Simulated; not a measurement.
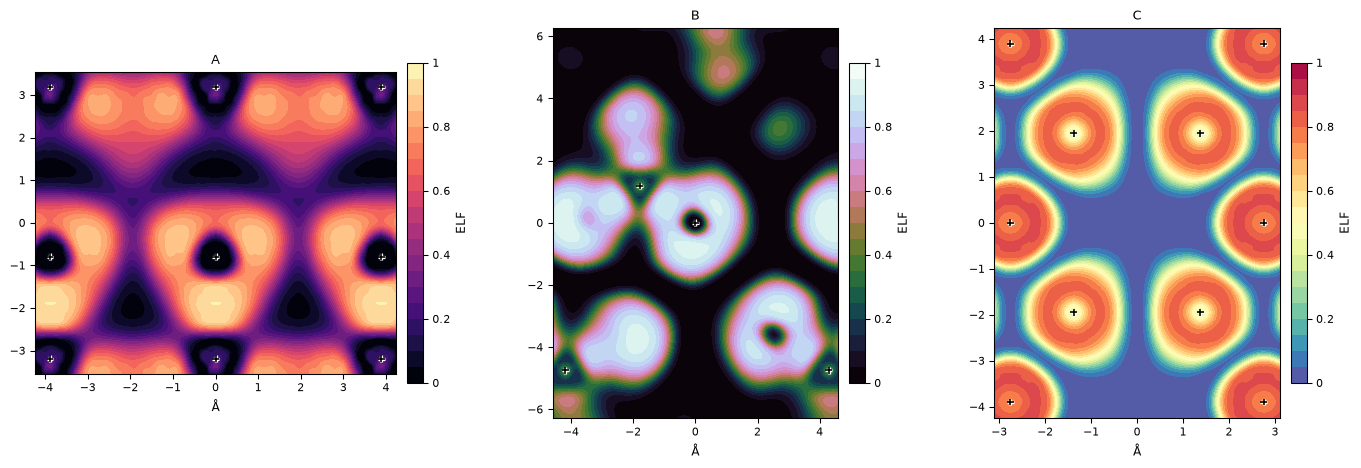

The ELF of 3 systems, each on a plane through atoms (crosses mark nuclei in the plane).

These are results of DFT PBE, scalar-relativistic, plane waves, PAW, not measurements.

System 1: CaF$_{2}$, the (101) plane of the conventional cell. Space group Fm-3m.

```
Ca F
1.0
     5.51044    0.00000    0.00000
     0.00000    5.51044    0.00000
     0.00000    0.00000    5.51044
Ca F
4 8
Cartesian
  0.0000 0.0000 0.0000
  2.7552 2.7552 0.0000
  2.7552 0.0000 2.7552
  0.0000 2.7552 2.7552
  1.3776 1.3776 1.3776
  4.1328 4.1328 1.3776
  4.1328 1.3776 4.1328
  1.3776 4.1328 4.1328
  4.1328 1.3776 1.3776
  1.3776 4.1328 1.3776
  1.3776 1.3776 4.1328
  4.1328 4.1328 4.1328
```

System 2: SiS$_{2}$, the (111) plane of the conventional cell. Space group Ibam; a structure from a database of computed crystals, not necessarily the ambient phase.

```xyz
12
Lattice="6.3694 0.0000 0.0000 0.0000 11.0876 0.0000 0.0000 0.0000 5.5927" Properties=species:S:1:pos:R:3 pbc="T T T"
Si    0.0000    0.0000    4.1945
Si    3.1847    5.5438    1.3982
Si    0.0000    0.0000    1.3982
Si    3.1847    5.5438    4.1945
S     2.0290    4.3910    2.7963
S     5.2137    9.9348    0.0000
S     1.1557    1.1528    0.0000
S     4.3404    6.6966    2.7963
S     2.0290    6.6966    0.0000
S     5.2137    1.1528    2.7963
S     4.3404    4.3910    0.0000
S     1.1557    9.9348    2.7963
```

System 3: AlP, the (010) plane of the conventional cell. Space group P6₃mc; a structure from a database of computed crystals, not necessarily the ambient phase.

```
Al P
1.0
     3.88768    0.00000    0.00000
    -1.94384    3.36683    0.00000
     0.00000    0.00000    6.38072
Al P
2 2
Direct
  0.33333 0.66667 0.00004
  0.66667 0.33333 0.50004
  0.33333 0.66667 0.37496
  0.66667 0.33333 0.87496
```

Q: Match each panel to its system.

A: Panel A is system 3, AlP: the plane holds Al and P. Al–P (2.39 Å): the ELF peaks at about 0.95 between the atoms (localised, covalent bonding). Panel B is system 2, SiS$_{2}$: the plane holds Si and S. Si–S (2.15 Å): the ELF peaks at about 0.90 between the atoms, as expected for localised, covalent bonding. Panel C is system 1, CaF$_{2}$: the plane holds Ca and F. Ca–F (2.39 Å): the ELF is about 0.05 at the midpoint (an ionic contact with no shared pair).

Timing: 3 timed runs behind this (PBE cell relaxation; inputs of 3 to 6 atoms) needed 2.6 to 42 s of wall time each, on 2 to 4 threads of Arm Neoverse V1. Launch command of the longest: `dft run input.yaml --threads 4 --pin off --max-ram 8192MiB --backend cpu --events-out ev --progress --plain --runs-dir out`. The hosts were shared, and the program was a development build.
